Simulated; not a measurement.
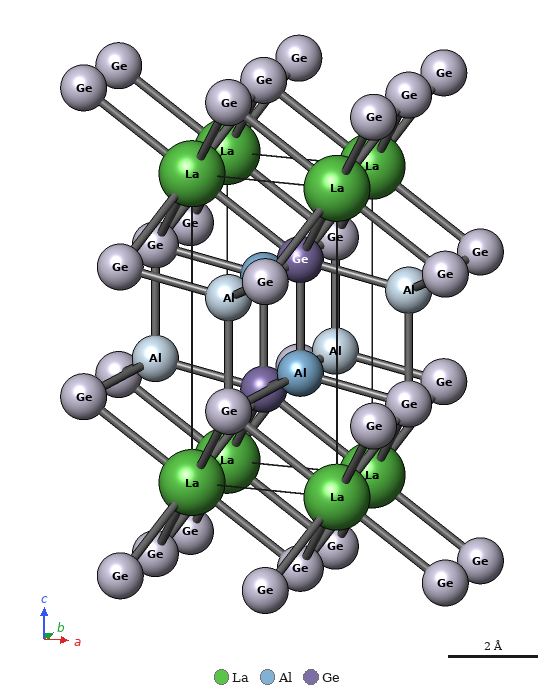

We look at a ball-and-stick model of the crystal slightly off an axis. The conventional unit cell is outlined; an atom on or near a face, edge or corner is repeated at each equivalent position. Periodic images bonded to atoms of the box are shown as well, in fainter colours. Cell: a = 4.32 Å, b = 4.32 Å, c = 7.04 Å, α = 90.00°, β = 90.00°, γ = 120.00°.

It goes back to a structure as deposited in the Crystallography Open Database. Earlier steps of the study may have refined or changed the cell and positions. A calculation with the program used it as input.

### Describe the arrangement of the atoms.

The formula is LaAl2Ge2. Its lattice is primitive hexagonal, its space group P-3m1 (No. 164). Among the common structure types it is CaAl₂Si₂ type. Content of the cell: 1 La, 2 Al, 2 Ge (Z = 1). About every La there are six Ge in an octahedral arrangement at about 3.1 Å. Al is coordinated by four Ge in a distorted tetrahedral arrangement at about 2.6 Å. The Ge atoms are each bonded to four Al and three La (about 2.6 Å to Al, 3.1 Å to La). The bonds build a three-dimensional framework.

Method used: DFT PBE, scalar-relativistic, plane waves, PAW. It ran with plane waves up to 420 eV, an 8×8×4 sampling of the Brillouin zone, Gaussian smearing of 0.05 eV, no spin polarisation.

### What is the band gap, if any?

No gap: in this calculation bands cross the Fermi level.

### How charged are the atoms, by the Bader scheme?

La +1.34 e; Al +1.46 e; Ge -2.13 e.

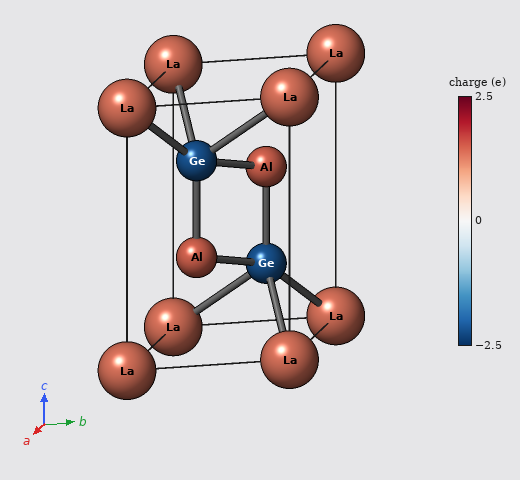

The atoms coloured by those charges. The run's cell of 5 atoms is drawn.

### Is this an equilibrium geometry for the method given?

Yes. All forces vanish to within 0.01 eV/Å. The pressure is 0.0 GPa, close to zero.

Run time: a run of the PBE single point behind this (5 atoms in its input) took 72 s (wall time) on 4 threads of Intel Xeon at 2.5 GHz (Skylake/Cascade Lake), with a peak memory of 0.68 GiB. Launch command: `dft run input.yaml --threads 4 --pin off --max-ram 8192MiB --backend cpu --events-out ev --progress --plain --runs-dir out`. The host was shared, so the time is rough. The program was a development build.
